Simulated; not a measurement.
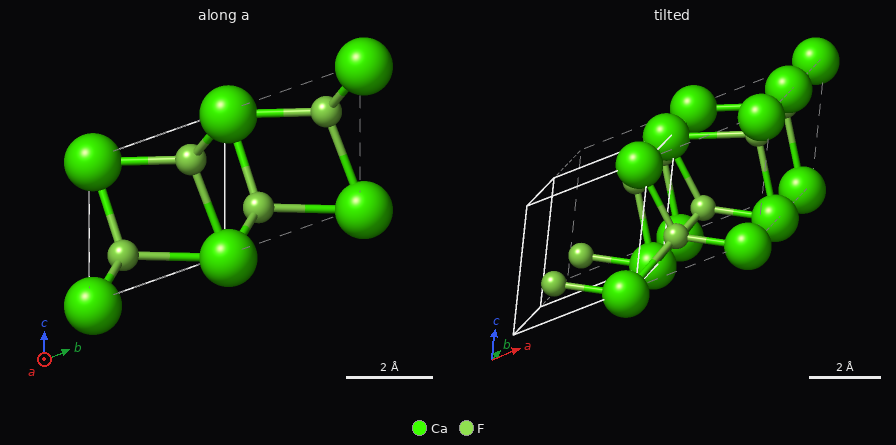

This ball-and-stick model is shown along the a axis and slightly off an axis. The solid frame is a single simulation cell within a 2×2×1 block.

This input was run:
```yaml
crystal:
  lattice:
    - [0.0, 2.73125, 2.73125]
    - [2.73125, 0.0, 2.73125]
    - [2.73125, 2.73125, 0.0]
  atoms:
    - { symbol: Ca, position: [-0.0823798627, 0.0274599542, -0.0274599542] }
    - { symbol: F, position: [0.25, 0.25, 0.25] }
    - { symbol: F, position: [0.75, 0.75, 0.75] }
basis:
  ecutwfc: 420
kpoints:
  mp_grid: { grid: [8, 8, 8] }
hamiltonian:
  xc: lda
scf:
  occupations: { method: gaussian, width: 0.05 }
output:
  forces: true
  stress: true
  eigenvalues: true
```
Run as:
```sh
dft run input.yaml --threads 1 --pin off --max-ram 1228MiB --backend cpu --events-out ev --progress --plain --runs-dir out
```

Electronic-structure method: DFT LDA, scalar-relativistic, plane waves, PAW. Parameters: a basis cut at 420 eV, k-grid 8×8×8, Gaussian smearing of 0.05 eV, no spin polarisation.

How large a gap does the method give, if there is one?

An insulator at this level, with a gap of 6.78 eV on the k-mesh (the true edges may lie between mesh points, so the gap can be somewhat smaller).

What is the computed pressure?

The computed pressure is -1.8 GPa (stretched: it would shrink). The stress isn't hydrostatic: its largest component is 3.2 GPa in size.

Its origin is a structure as deposited in the Crystallography Open Database. The cell was then strained or its atoms displaced on purpose. The program was used for an electronic-structure calculation on it.

At this level of theory the cell isn't at rest (force components up to 1.3 eV/Å), so its distances can differ from those at equilibrium, the more so the softer the solid.

Time and hardware: the LDA single point behind this (3 atoms in its input) took 3.1 s (wall time) on one thread (processor not recorded). The program was a development build.
